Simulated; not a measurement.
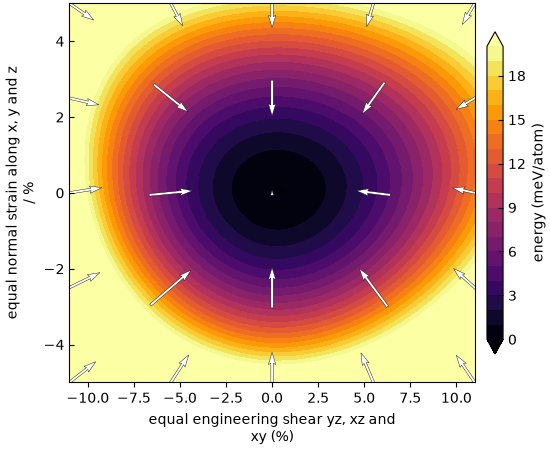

Energy landscape of Na (I4/mmm, No. 139; 1 atom in the cell). 
- The energy is mapped over two homogeneous strains (x along [1 0 0], y along [0 1 0], z along [0 0 1] of the conventional cell).
- First axis: equal engineering shear yz, xz and xy. Second axis: equal normal strain along x, y and z.
- Nothing is relaxed (symmetry fixes all fractional coordinates).
- The grid has 5 × 5 points.
- Points are written as (first, second).
- Energies: meV/atom, counted from the lowest grid point.
- Theory: DFT LDA, scalar-relativistic, plane waves, PAW. Settings: cutoff 520 eV, k-mesh 18×18×18, gaussian smearing 0.15 eV, no spin polarisation.

In the figure: filled contours, arrows along the force (downhill), their lengths compressed, one colour for all values above the top of the scale. Between grid points the surface is interpolated. 

What does the map say about the system?

Answer. The lowest grid point is at (0.0 %, 0.0 %). It is the only kind of minimum in the scanned range. The highest grid point, (−11.0 %, −5.0 %), lies 60.1 meV/atom above the lowest. Round the minimum the two coordinates are nearly uncoupled.

The values on the grid:

| second ↓, first → | −11.0 | −5.5 | 0.0 | 5.5 | 11.0 |
| --- | --- | --- | --- | --- | --- |
| 5.0 | 35.3 | 22.1 | 18.3 | 20.7 | 27.4 |
| 2.5 | 25.5 | 9.4 | 4.8 | 7.8 | 16.3 |
| 0.0 | 24.8 | 5.5 | 0.0 | 3.7 | 14.3 |
| −2.5 | 35.6 | 12.6 | 5.9 | 10.5 | 23.4 |
| −5.0 | 60.1 | 32.9 | 25.0 | 30.5 | 46.3 |

Time for the 25 points that were run: 18 min on 1 thread of Arm Neoverse N1, on a shared host.
